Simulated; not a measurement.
**Nudged elastic band, with input and output: Mo8P9 (part 3 of 3)**

Continued. System: Mo8P9 (defect cell, 17 atoms in the cell). Method: DFT PBE, scalar-relativistic, plane waves, PAW, no spin polarisation; cutoff 420 eV, 4×4×4 k-mesh, Gaussian smearing of 0.1 eV. The structure derives from an entry of the Crystallography Open Database. It belongs to a series of runs on one base structure; here: climbing-image band for the jump of P by 3.24 A.

Geometry of the input (Å; fractional positions):
```
0.0000  0.0000  -6.3905
6.4821  0.0000  0.0000
-3.2410  -5.6137  0.0000
Mo 0.5000  0.4823  -0.0089
Mo 0.0000  0.5525  0.0262
Mo 0.5000  0.0089  -0.0088
Mo -0.0000  -0.0262  0.0263
Mo 0.5000  0.5000  0.5000
Mo -0.0000  0.5000  0.5000
Mo 0.5000  0.0088  0.5177
Mo -0.0000  -0.0263  0.4475
P  0.2884  0.8333  0.1667
P  0.7116  0.8333  0.1667
P  0.2499  0.3361  0.1722
P  0.7501  0.3361  0.1722
P  0.2499  0.8278  0.6639
P  0.7501  0.8277  0.6639
P  0.2499  0.3361  0.6639
P  0.7501  0.3361  0.6639
P  1.0000  0.1667  0.8333
```

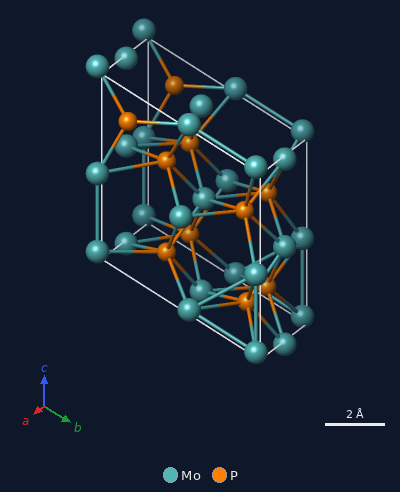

The starting structure (ball-and-stick view of the cell of the calculation, seen slightly off an axis). An atom can appear more than once, as a periodic image.

Output, continued:
```
--- Forces (eV/Å), atoms counted from 1 ---
  atom   1  Mo    -0.00001103    -0.00000728    -0.00000361
  atom   2  Mo     0.00009646     0.00000134     0.00002155
  atom   3  Mo    -0.00001589    -0.00000805    -0.00000323
  atom   4  Mo     0.00000300     0.00000950    -0.00016419
  atom   5  Mo    -0.00001830     0.00002580     0.00003659
  atom   6  Mo    -0.00000637     0.00002580     0.00005740
  atom   7  Mo    -0.00002295     0.00000185     0.00001502
  atom   8  Mo     0.00000201     0.00000574     0.00002499
  atom   9  P     -0.00000324    -0.00001275    -0.00000942
  atom  10  P      0.00000616    -0.00001959    -0.00000576
  atom  11  P     -0.00001238     0.00007033    -0.00006475
  atom  12  P     -0.00000007     0.00004843     0.00000215
  atom  13  P     -0.00000568     0.00002394    -0.00002944
  atom  14  P     -0.00005063     0.00000905    -0.00000540
  atom  15  P     -0.00000258    -0.00000885    -0.00000373
  atom  16  P      0.00001569    -0.00001000     0.00000636
  atom  17  P      0.00002583    -0.00015527     0.00012561
  max |Σ_I F_I| component: 1.33e-7 eV/Å
--- Band table (eV; the first three rows and the last of 36) ---
  k-point 0: bands = ["-43.2194", "-43.1854", "-43.1632", "-43.1544", "-43.1386", "-43.1029", "-43.0271", "-42.7834", "-17.9121", "-17.6577", "-17.6547", "-17.5949", "-17.5493", "-17.5382", "-17.5186", "-17.5020", "-17.4546", "-17.3591", "-17.3398", "-17.3179", "-17.2970", "-17.2776", "-17.2653", "-17.2373", "-17.2290", "-17.1877", "-17.1752", "-17.1424", "-17.0700", "-17.0218", "-16.7770", "-16.6388", "2.8620", "5.1000", "5.8749", "6.3233", "6.5408", "6.6336", "6.7035", "6.8237", "7.0160", "10.0019", "10.3764", "10.4212", "10.7080", "11.2021", "11.5210", "11.7366", "12.0651", "12.3156", "12.5732", "12.9642", "13.0903", "13.5277", "13.6170", "13.7115", "13.8222", "14.0006", "14.0842", "14.1120", "14.4247", "14.5657", "14.7193", "14.8127", "15.0224", "15.3623", "15.4625", "15.8932", "16.1012", "16.2065", "16.4296", "16.6222", "16.9987", "17.0822", "17.3198", "17.6518", "17.6698", "17.9018", "17.9557", "18.1258", "18.6676", "18.9528", "18.9930", "19.1967", "19.3615", "19.4622", "19.5617", "19.6869", "19.7544", "19.9036", "19.9757", "20.0632", "20.3089", "20.7504", "20.9805", "21.0932"]
  k-point 1: bands = ["-43.2173", "-43.1867", "-43.1584", "-43.1544", "-43.1398", "-43.1035", "-43.0330", "-42.7814", "-17.9122", "-17.6485", "-17.6301", "-17.5929", "-17.5449", "-17.5181", "-17.4982", "-17.4683", "-17.4293", "-17.3569", "-17.3390", "-17.3249", "-17.3096", "-17.2989", "-17.2745", "-17.2570", "-17.2258", "-17.2151", "-17.2089", "-17.1543", "-17.0973", "-17.0118", "-16.7695", "-16.6393", "3.0449", "4.9330", "5.8588", "6.1282", "6.3590", "6.5554", "6.7031", "6.9306", "7.2347", "10.2129", "10.5079", "10.7565", "10.9758", "11.2269", "11.5720", "11.8159", "11.9826", "12.3096", "12.4696", "12.7907", "13.1361", "13.3485", "13.5124", "13.7274", "13.9252", "14.0794", "14.1816", "14.3307", "14.3642", "14.5247", "14.6890", "14.8556", "14.9167", "15.1229", "15.3276", "15.7335", "15.9034", "16.1185", "16.2557", "16.3045", "16.7650", "17.0648", "17.1896", "17.4308", "17.5114", "17.7912", "17.9588", "18.2626", "18.5686", "18.7773", "18.8452", "19.0158", "19.2707", "19.3719", "19.4751", "19.5749", "19.7191", "19.9066", "20.0312", "20.1468", "20.3727", "20.5952", "20.7008", "21.0746"]
  k-point 2: bands = ["-43.2151", "-43.1882", "-43.1550", "-43.1512", "-43.1423", "-43.1041", "-43.0391", "-42.7794", "-17.9115", "-17.6391", "-17.6056", "-17.5904", "-17.5489", "-17.4830", "-17.4721", "-17.4079", "-17.3947", "-17.3581", "-17.3389", "-17.3329", "-17.3326", "-17.3160", "-17.2984", "-17.2834", "-17.2632", "-17.2564", "-17.2050", "-17.1691", "-17.1151", "-17.0064", "-16.7661", "-16.6376", "3.2827", "4.7082", "5.8069", "5.9247", "6.3323", "6.4166", "6.7572", "6.9931", "7.4501", "10.3054", "10.7274", "11.1667", "11.2461", "11.4107", "11.5679", "11.7605", "11.8979", "12.1722", "12.5419", "12.8858", "13.0212", "13.1536", "13.5402", "13.6591", "13.8343", "13.9122", "14.1495", "14.2662", "14.4624", "14.5020", "14.7111", "14.9390", "14.9808", "15.0802", "15.3105", "15.4691", "15.6352", "15.8700", "16.0902", "16.3915", "16.7030", "16.8031", "17.0458", "17.2062", "17.5146", "17.7348", "17.8326", "18.2265", "18.4886", "18.5342", "18.6788", "18.9312", "19.2029", "19.4785", "19.5272", "19.5668", "19.6962", "19.8119", "19.8685", "20.1574", "20.2913", "20.6266", "20.7084", "20.8421"]
  k-point 35: bands = ["-43.2151", "-43.1820", "-43.1581", "-43.1558", "-43.1401", "-43.1034", "-43.0405", "-42.7795", "-17.9031", "-17.6004", "-17.5463", "-17.5103", "-17.4919", "-17.4745", "-17.4498", "-17.4407", "-17.4362", "-17.4193", "-17.4082", "-17.3794", "-17.3561", "-17.3078", "-17.2936", "-17.2864", "-17.2524", "-17.2203", "-17.2131", "-17.1748", "-17.1631", "-17.0181", "-16.7652", "-16.6306", "3.5558", "4.8504", "5.4764", "5.6679", "6.1059", "6.3001", "6.6318", "6.8961", "8.3558", "10.3970", "11.1602", "11.3907", "11.5110", "11.6244", "11.8647", "12.0934", "12.1445", "12.3078", "12.4287", "12.5881", "12.7639", "12.7988", "13.0437", "13.3096", "13.3811", "13.5415", "13.6810", "14.0692", "14.1160", "14.3656", "14.6823", "14.8127", "15.0614", "15.1750", "15.3563", "15.5962", "15.6936", "15.8196", "15.9542", "16.0970", "16.3962", "16.6732", "16.7925", "16.9519", "17.5660", "18.0684", "18.1219", "18.5913", "18.7129", "18.7985", "18.9977", "19.1653", "19.2019", "19.4615", "19.5468", "19.6198", "19.8516", "20.1039", "20.4104", "20.4421", "20.6510", "20.8647", "21.0252", "21.0628"]
this run last wrote the band of iteration 41 to [file]
--- NEB band (7 images, 41 band iterations, 1318 SCF iterations) ---
  forward barrier  = 2.449219 eV
  backward barrier = 2.449219 eV
  lagrangian_above_aufbau_ev (what the smearing adds, to first order; not taken off the barriers): saddle image -0.021391 eV, end points -0.019204 and -0.019204 eV
  climbing image's point = of an order that was not read
  energies are F+E_penalty+E_count in eV, relative to image 0
  image     s (Å)  Δ vs image 0  max|band force component| (eV/Å)
      0    0.0000      0.000000                                 —
      1    0.9625      1.751338                          8.304e-4
  *   2    1.9250      2.449219                          1.706e-4
      3    2.8732      2.192011                          1.258e-2
      4    3.8216      2.309579                          3.052e-2
      5    4.7702      1.762723                          2.428e-2
      6    5.7187     -0.000000                                 —
  climbing-image geometry (image 2):
  cell:  # Å, volume = 232.5369 Å³
    - [0.0, 0.0, -6.3904533199]
    - [6.482086214, 1.0e-10, 0.0]
    - [-3.241043107, -5.6136513309, 0.0]
  atoms:
    - { symbol: Mo, position: [0.5056376775144487, 0.5328687308200413, 0.011523800237581795] }
    - { symbol: Mo, position: [0.005800008350801616, 0.5365722697370418, 0.05695747951399491] }
    - { symbol: Mo, position: [0.5132787391153577, -0.02174335019734971, -0.014123140153847585] }
    - { symbol: Mo, position: [-0.05873739182029961, -0.19823268336664907, -0.114639235850074] }
    - { symbol: Mo, position: [0.5059695138917072, 0.5023053105073514, 0.5148261193294511] }
    - { symbol: Mo, position: [0.010024993279645593, 0.4760882698500851, 0.4625466769363946] }
    - { symbol: Mo, position: [0.48841833900867443, 0.03629175752032737, 0.5209291004656984] }
    - { symbol: Mo, position: [0.004804250035811752, 0.018599333909380178, 0.5204939271232544] }
    - { symbol: P, position: [0.24383152001347036, 0.868927140537242, 0.1750252731466202] }
    - { symbol: P, position: [0.7385959429629402, 0.8663913547821882, 0.2132321983183091] }
    - { symbol: P, position: [0.30263200337460583, 0.33560399431320376, 0.16747047225646197] }
    - { symbol: P, position: [0.7249022117987697, 0.3375975979789561, 0.16937329012031985] }
    - { symbol: P, position: [0.25683847477310945, 0.8226465577442972, 0.6576532629599416] }
    - { symbol: P, position: [0.7241350056472229, 0.8295112090308382, 0.6216147377888223] }
    - { symbol: P, position: [0.2402156601490871, 0.369137935555637, 0.6957707966025224] }
    - { symbol: P, position: [0.7676892074901757, 0.35902741243564606, 0.689921821267547] }
    - { symbol: P, position: [1.0259289283811381, 0.16161923887509616, 0.9846972582370018] }
```

The last band as extended XYZ (Å, eV, eV/Å):
```
17
Lattice="0.0000 0.0000 -6.3905 6.4821 0.0000 0.0000 -3.2410 -5.6137 0.0000" Properties=species:S:1:pos:R:3:forces:R:3 image=0 energy=-46455.00416
Mo    3.1550    0.0500   -3.1952   -0.0032  -0.0034   0.0011
Mo    3.4965   -0.1473    0.0000   -0.0013  -0.0021  -0.0004
Mo    0.0862    0.0495   -3.1953   -0.0005   0.0040   0.0020
Mo   -0.2554   -0.1477    0.0002   -0.0021   0.0016  -0.0014
Mo    1.6204   -2.8069   -3.1953    0.0004   0.0010   0.0032
Mo    1.6204   -2.8068    0.0000    0.0000   0.0005  -0.0008
Mo   -1.6207   -2.9063   -3.1953    0.0019  -0.0008   0.0016
Mo   -1.6209   -2.5118    0.0001    0.0024   0.0000  -0.0013
P     4.8616   -0.9356   -1.8430   -0.0008   0.0003  -0.0020
P     4.8614   -0.9356   -4.5473    0.0008  -0.0001   0.0002
P     1.6204   -0.9668   -1.5970    0.0021  -0.0056   0.0013
P     1.6207   -0.9668   -4.7934    0.0004  -0.0053  -0.0014
P     3.2140   -3.7269   -1.5970   -0.0052   0.0014   0.0013
P     3.2139   -3.7268   -4.7934   -0.0045   0.0001  -0.0017
P     0.0268   -3.7268   -1.5969    0.0044   0.0036   0.0009
P     0.0269   -3.7269   -4.7935    0.0043   0.0047  -0.0010
P    -1.6206   -4.6780   -6.3902    0.0009   0.0000  -0.0017
17
Lattice="0.0000 0.0000 -6.3905 6.4821 0.0000 0.0000 -3.2410 -5.6137 0.0000" Properties=species:S:1:pos:R:3:forces:R:3 image=1 energy=-46453.25282
Mo    3.2987   -0.0450   -3.2199   -0.1834  -0.0107   0.0155
Mo    3.3995   -0.2954   -0.0167    0.1235  -0.0045   0.0280
Mo   -0.0131    0.1044   -3.2116    0.0906  -0.0033   0.0937
Mo   -0.6045    0.2181    0.3409    0.4016  -0.6199  -0.0477
Mo    1.5851   -2.7993   -3.2301   -0.0249   0.0866   0.0045
Mo    1.5934   -2.7301   -0.0119   -0.0130  -0.2206   0.0713
Mo   -1.5223   -2.9531   -3.1352   -0.1165  -0.0771  -0.0192
Mo   -1.5523   -2.7117   -0.0323   -0.0025   0.2501  -0.0023
P     5.0149   -0.9720   -1.6836   -0.0908  -0.0234  -0.1718
P     4.8525   -1.1591   -4.5729   -0.1209   0.0143   0.2015
P     1.6343   -0.9621   -1.7705   -0.0196  -0.0677   0.2239
P     1.5333   -0.8893   -4.8040   -0.1672   0.0467  -0.2351
P     3.1772   -3.6524   -1.6047   -0.0546   0.0165   0.0499
P     3.2596   -3.5485   -4.7405   -0.1626  -0.1184  -0.1544
P     0.1295   -3.8560   -1.5723   -0.0331   0.0306  -0.0509
P     0.0703   -3.8367   -4.8505   -0.0504   0.0121   0.0758
P    -1.8192   -4.9970   -6.6169    0.4237   0.6887  -0.0830
17
Lattice="0.0000 0.0000 -6.3905 6.4821 0.0000 0.0000 -3.2410 -5.6137 0.0000" Properties=species:S:1:pos:R:3:forces:R:3 image=2 energy=-46452.55494
Mo    3.4168   -0.0647   -3.2313    0.0000   0.0000   0.0000
Mo    3.2935   -0.3197   -0.0371    0.0001   0.0000   0.0000
Mo   -0.0952    0.0793   -3.2801    0.0000   0.0000   0.0000
Mo   -0.9134    0.6435    0.3754    0.0000   0.0000  -0.0002
Mo    1.5874   -2.8901   -3.2334    0.0000   0.0000   0.0000
Mo    1.5869   -2.5966   -0.0641    0.0000   0.0000   0.0001
Mo   -1.4531   -2.9243   -3.1212    0.0000   0.0000   0.0000
Mo   -1.5664   -2.9219   -0.0307    0.0000   0.0000   0.0000
P     5.0652   -0.9825   -1.5582    0.0000   0.0000   0.0000
P     4.9249   -1.1970   -4.7200    0.0000   0.0000   0.0000
P     1.6326   -0.9401   -1.9340    0.0000   0.0001  -0.0001
P     1.6394   -0.9508   -4.6325    0.0000   0.0000   0.0000
P     3.2010   -3.6918   -1.6413    0.0000   0.0000   0.0000
P     3.3623   -3.4895   -4.6276   -0.0001   0.0000   0.0000
P     0.1378   -3.9058   -1.5351    0.0000   0.0000   0.0000
P     0.0912   -3.8730   -4.9059    0.0000   0.0000   0.0000
P    -2.1438   -5.5277   -6.5562    0.0000  -0.0002   0.0001
17
Lattice="0.0000 0.0000 -6.3905 6.4821 0.0000 0.0000 -3.2410 -5.6137 0.0000" Properties=species:S:1:pos:R:3:forces:R:3 image=3 energy=-46452.81215
Mo    3.4341    0.0528   -3.2681   -0.0001   0.0147  -0.0029
Mo    3.0438   -0.1133   -0.1478   -0.0231   0.0305   0.0007
Mo   -0.0641    0.0738   -3.2553    0.0090   0.0027   0.0048
Mo   -1.1353    0.4543    0.4411   -0.0045  -0.0010   0.0053
Mo    1.7267   -2.9580   -3.2456    0.0167  -0.0034  -0.0045
Mo    1.7504   -2.6062   -0.0481    0.0189   0.0053   0.0013
Mo   -1.4776   -2.9668   -3.1111    0.0060   0.0015   0.0081
Mo   -1.5044   -2.7730   -0.0381    0.0069   0.0129  -0.0027
P     4.9168   -0.9258   -1.6202   -0.0210   0.0140  -0.0083
P     4.8758   -1.2440   -4.5642   -0.0117   0.0153   0.0048
P     1.6885   -0.9644   -2.0010    0.0130   0.0103  -0.0068
P     1.7140   -0.9541   -4.5823    0.0096   0.0112   0.0042
P     3.2828   -3.8343   -1.5088    0.0088  -0.0174   0.0139
P     3.4318   -3.6374   -4.7927    0.0155  -0.0181  -0.0112
P     0.1714   -3.7776   -1.5354    0.0153   0.0087  -0.0002
P     0.1047   -3.7648   -4.9376    0.0104   0.0115  -0.0020
P    -2.4622   -6.0815   -6.5180   -0.0696  -0.0988  -0.0045
17
Lattice="0.0000 0.0000 -6.3905 6.4821 0.0000 0.0000 -3.2410 -5.6137 0.0000" Properties=species:S:1:pos:R:3:forces:R:3 image=4 energy=-46452.69458
Mo    3.4146    0.0044   -3.2749   -0.0228  -0.0185   0.0096
Mo    3.1165   -0.1531   -0.0358    0.0984   0.0301   0.0981
Mo   -0.0815    0.0092   -3.2134   -0.0012  -0.0467   0.0460
Mo   -0.9054    0.7144    0.5235    0.3329   0.1981   0.0564
Mo    1.7266   -2.9411   -3.2384    0.0025   0.0669   0.0126
Mo    1.7119   -2.5687   -0.0810    0.0199   0.0319  -0.0207
Mo   -1.3959   -2.8975   -3.1032    0.0794   0.1156   0.0094
Mo   -1.5424   -2.9348   -0.0287   -0.0429  -0.1201   0.0043
P     4.8255   -1.0026   -1.5715   -0.0822  -0.0243   0.0307
P     4.8397   -1.1817   -4.7628   -0.0334   0.1312  -0.1792
P     1.7445   -0.9338   -1.9374    0.0624   0.0519   0.0972
P     1.6289   -0.9363   -4.6541   -0.0762   0.0581  -0.0877
P     3.2832   -3.8604   -1.5547    0.0162   0.0115  -0.0626
P     3.5370   -3.6065   -4.5650    0.0672   0.0703   0.1948
P     0.1863   -3.8608   -1.5366    0.0332  -0.0489  -0.0115
P     0.1358   -3.8090   -4.9162    0.0640  -0.0241   0.0386
P    -2.9979   -6.5297   -6.7833   -0.5175  -0.4832  -0.2360
17
Lattice="0.0000 0.0000 -6.3905 6.4821 0.0000 0.0000 -3.2410 -5.6137 0.0000" Properties=species:S:1:pos:R:3:forces:R:3 image=5 energy=-46453.24144
Mo    3.2859   -0.0191   -3.2442   -0.2336   0.0082   0.0572
Mo    3.1692   -0.0633   -0.0048    0.1424   0.2528   0.0762
Mo   -0.0817   -0.0370   -3.1931    0.0316  -0.0444   0.0478
Mo   -0.4277    0.5107    0.3219    1.0707  -0.3632  -0.4308
Mo    1.6519   -2.8366   -3.2121   -0.1226   0.2783   0.0578
Mo    1.8511   -2.7581   -0.0191    0.3132  -0.3421   0.1301
Mo   -1.4230   -2.8291   -3.1307   -0.0239   0.2046  -0.0536
Mo   -1.6899   -2.9485   -0.0163   -0.2857   0.0196   0.0236
P     4.7764   -0.9642   -1.5795   -0.0642   0.1445  -0.0118
P     4.7937   -1.0614   -4.7996   -0.0602   0.3230  -0.0785
P     1.6852   -0.9256   -1.7851   -0.0923   0.0671   0.3237
P     1.5484   -0.8821   -4.7786   -0.1338   0.1700  -0.2533
P     3.3101   -3.8140   -1.6895    0.0799   0.1549  -0.2859
P     3.4170   -3.5973   -4.5199   -0.2333   0.0754   0.0946
P     0.1410   -3.8467   -1.5723   -0.0521   0.0772  -0.0742
P     0.1032   -3.7963   -4.8451   -0.0270   0.0838   0.1514
P    -3.1531   -7.0870   -6.6655   -0.3090  -1.1098   0.2257
17
Lattice="0.0000 0.0000 -6.3905 6.4821 0.0000 0.0000 -3.2410 -5.6137 0.0000" Properties=species:S:1:pos:R:3:forces:R:3 image=6 energy=-46455.00416
Mo    3.2411    0.0002   -3.1951    0.0006  -0.0008  -0.0032
Mo    3.2411    0.0001    0.0000    0.0004  -0.0002   0.0008
Mo   -0.0002   -0.0994   -3.1951    0.0037  -0.0015  -0.0020
Mo   -0.0002    0.2950   -0.0002    0.0024   0.0010   0.0014
Mo    1.5345   -2.7569   -3.1952   -0.0017  -0.0012  -0.0016
Mo    1.8761   -2.9540   -0.0001   -0.0012  -0.0021   0.0013
Mo   -1.5343   -2.7573   -3.1953   -0.0014   0.0044  -0.0011
Mo   -1.8758   -2.9545    0.0000   -0.0012   0.0021   0.0004
P     4.8345   -0.9201   -1.5970   -0.0048   0.0023   0.0014
P     4.8346   -0.9200   -4.7935   -0.0059   0.0010  -0.0013
P     1.6477   -0.9199   -1.5970    0.0023   0.0038   0.0017
P     1.6475   -0.9199   -4.7934    0.0038   0.0038  -0.0013
P     3.2411   -3.7423   -1.8432   -0.0004  -0.0006  -0.0002
P     3.2410   -3.7425   -4.5475    0.0006   0.0006   0.0020
P     0.0000   -3.7735   -1.5969    0.0020  -0.0061   0.0010
P     0.0001   -3.7735   -4.7936    0.0009  -0.0057  -0.0009
P    -3.2410   -7.4848   -6.3907   -0.0005  -0.0008   0.0017
```

Results in brief:

```tsv
quantity	value
outcome	converged
highest image above the start	2.449 eV
highest image above the end	2.449 eV
electrons treated	157
wall time	65 min (CPU time 2.5 h)
peak memory	3.9 GiB
```

Notes:

Whether the highest image is a saddle point, and of what order, was not checked.

Hardware: 4 threads of virtual AMD Turin (Zen 5). The host was shared with other jobs. The program was a development build.
